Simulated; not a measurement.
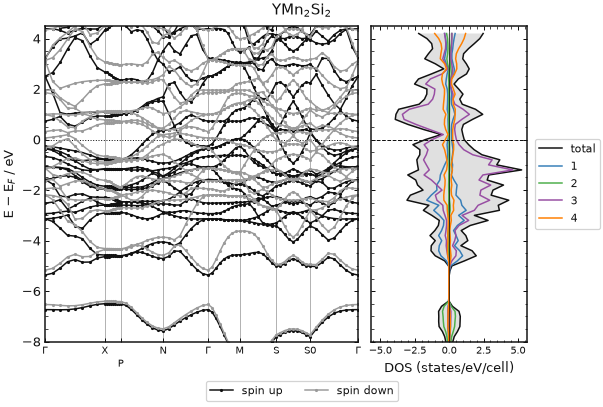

Band structure and density of states. Energies are counted from the Fermi level. The path runs straight from each named point to the next. The partial curves are projected on Löwdin-orthogonalised atomic shells. Spin-down states are drawn negative.

The material is YMn₂Si₂, space group I4/mmm (No. 139), 5 atoms in the cell.

Method: DFT, PBE, PAW with the program's default frozen-core files, scalar-relativistic, spin-polarised, 8×8×10 k mesh, 420 eV cutoff, Fermi-Dirac smearing of 0.03 eV.

**Assign each number in the legend. The candidates: Mn 3d, Si 3p, Si 3s, Y 4d.**

1 is Si 3p; 2 is Si 3s; 3 is Mn 3d; 4 is Y 4d.

**Does this material conduct, going by its bands?**

A metal: bands cross the Fermi level along this path.

The atoms aren't at rest in this cell (largest force 0.5 eV/Å), so the relaxed material can differ.

The run behind this (5 atoms in its input) took 1.7 min on 2 threads (processor not recorded). The program was a development build.
